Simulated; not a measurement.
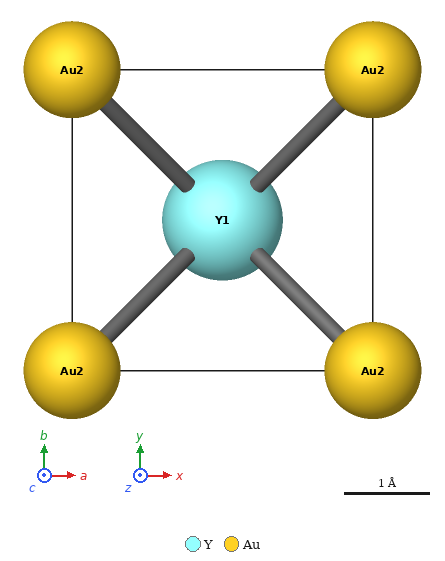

A scan of crystalline YAu (Pm-3m): the cell is strained along x and oppositely along y, with the atoms kept at their fractional coordinates. x, y and z are the Cartesian axes of the input. The picture shows the reference cell. The picture is a ball-and-stick view of the cell of the calculation, seen along the c axis.

These are results of DFT r2SCAN, scalar-relativistic, plane waves, PAW, not measurements. (plane-wave cutoff 500 eV; k-point mesh 14 × 14 × 14; occupations gaussian; smearing width 0.15 eV; no spin polarisation). Energies (free energies at the smearing named) are counted from the cell as listed in its source, which wasn't relaxed.

```
CELL_PARAMETERS angstrom
3.55900 0.00000 0.00000
0.00000 3.55900 0.00000
0.00000 0.00000 3.55900
ATOMIC_POSITIONS crystal
Y 0.50000 0.50000 0.50000
Au 0.00000 0.00000 0.00000
```

Give the energy at each point (the strain: −0.0200, −0.0150, −0.0100, −0.0050, 0.0000, 0.0050, 0.0100, 0.0150, 0.0175, 0.0200).

```tsv
strain	energy change (meV/atom)
−0.0200	3.07
−0.0150	1.68
−0.0100	0.73
−0.0050	0.18
0.0000	0.00
0.0050	0.18
0.0100	0.73
0.0150	1.68
0.0175	2.31
0.0200	3.07
```

Points that are alike by symmetry were computed once.

The lowest computed point lies at the strain 0.00 (0.00 meV/atom). The unrelaxed reference is under a pressure of 2.3 GPa. The distortion takes the space group from Pm-3m to Pmmm. At the strain −0.02 the cell of the drawing goes a 3.559 → 3.488 Å, b 3.559 → 3.630 Å.

As a plot (hollow markers are points alike by symmetry):

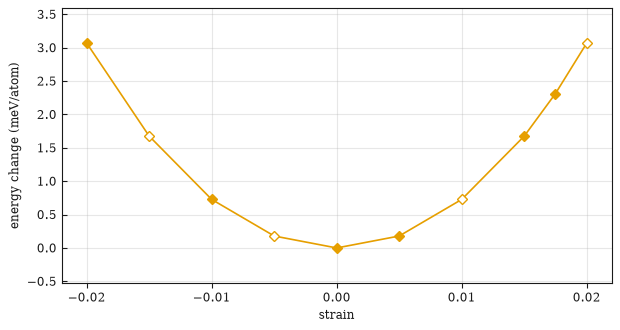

Run times: 6 of the runs behind this (r2SCAN single point; inputs of 2 atoms) took 14 to 47 s of wall time each (median 46 s), on one thread of Arm Neoverse V2. Launch command: `dft run input.yaml --threads 1 --pin off --max-ram 2560MiB --backend cpu --events-out ev --progress --plain --runs-dir out`. The hosts were shared, and the program was a development build.
